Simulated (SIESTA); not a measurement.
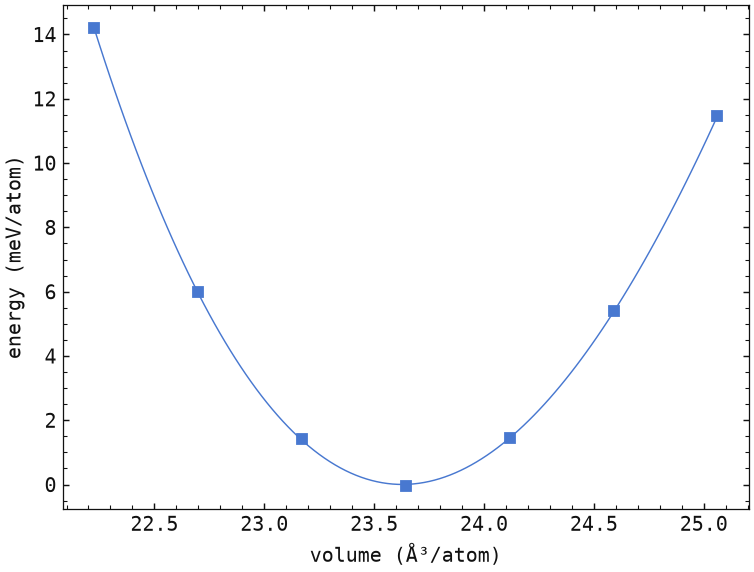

Method: DFT in numerical atomic orbitals with pseudopotentials, non-collinear spins; energies at scaled volumes of the given cell, shape and fractions fixed, counted from the fit's minimum, third-order Birch-Murnaghan fit (SIESTA 5.4.2). Level: RPBE with D4, spin-orbit coupling, noncollinear.

k mesh 4×4×4; occupations Fermi–Dirac; smearing width 0.05 eV; potentials PseudoDojo 0.4 standard NC; program settings basis TZ, mesh cutoff 800 Ry.

The given structure:
```xyz
8
Lattice="5.7403 0.0000 0.0000 0.0000 5.7403 0.0000 0.0000 0.0000 5.7403" Properties=species:S:1:pos:R:3 pbc="T T T"
Ag    0.0000    0.0000    0.0000
Ag    0.0000    2.8702    2.8702
Ag    2.8702    0.0000    2.8702
Ag    2.8702    2.8702    0.0000
Br    2.8702    0.0000    0.0000
Br    0.0000    2.8702    0.0000
Br    0.0000    0.0000    2.8702
Br    2.8702    2.8702    2.8702
```

Energy against volume for AgBr, space group Fm-3m (No. 225).

A third-order Birch–Murnaghan fit gives V0 = 23.63 Å³/atom, B0 = 47.9 GPa and B′ = 5.5. The energy is 14.20 meV/atom at volume 22.23 Å³/atom and 11.45 meV/atom at 25.06 Å³/atom; the lowest computed point is at volume 23.64 Å³/atom (−0.06 meV/atom), and no other minimum shows.

Caveats: basis without polarisation orbitals; short basis over semicore shells.

The RPBE+D4 equation of state with spin-orbit coupling behind this (8 atoms in its input) needed 20 min on one thread of Arm Neoverse V1. The host was shared, so the time is rough.
